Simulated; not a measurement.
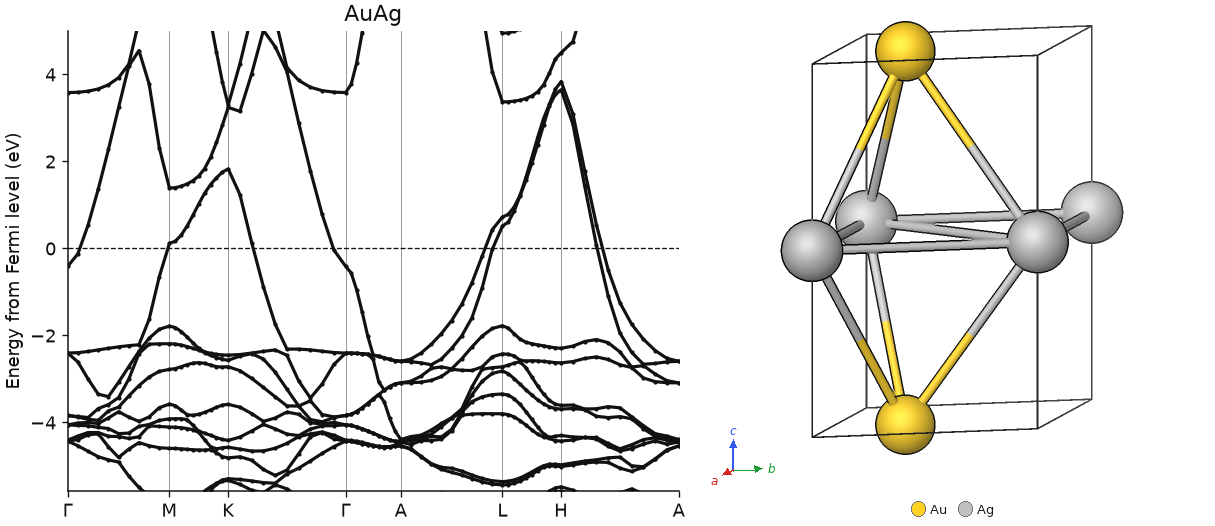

Band structure of AuAg, space group P-6m2, 2 atoms in the cell (a = 2.935 Å, c = 4.697 Å (hexagonal axes)), beside the structure. Computed with an electronic-structure code: PBEsol, all-electron LAPW, no spin polarisation, no spin-orbit coupling, 10×10×6 k mesh, Fermi-Dirac smearing of 0.05 eV. Energies are counted from the Fermi level. The path runs straight from each named point to the next.

A metal: 2 bands cross the Fermi level along this path. At Γ the nearest levels lie 0.41 eV below and 3.58 eV above the Fermi level.

Spin-orbit coupling is left out, which matters for Au. The cell is at −5 GPa in this functional. The cell comes from a database of computed structures, and whether it is the stable form of this composition wasn't checked. Bands are joined in order of energy, so crossings between the computed points show as kinks or gaps.

Time and hardware: the PBEsol band structure behind this (2 atoms in its input) needed 58 s (wall time) on one thread of Intel Xeon at 2.7 GHz, with a peak memory of 0.41 GiB. The host was shared with other jobs. The program was a development build.
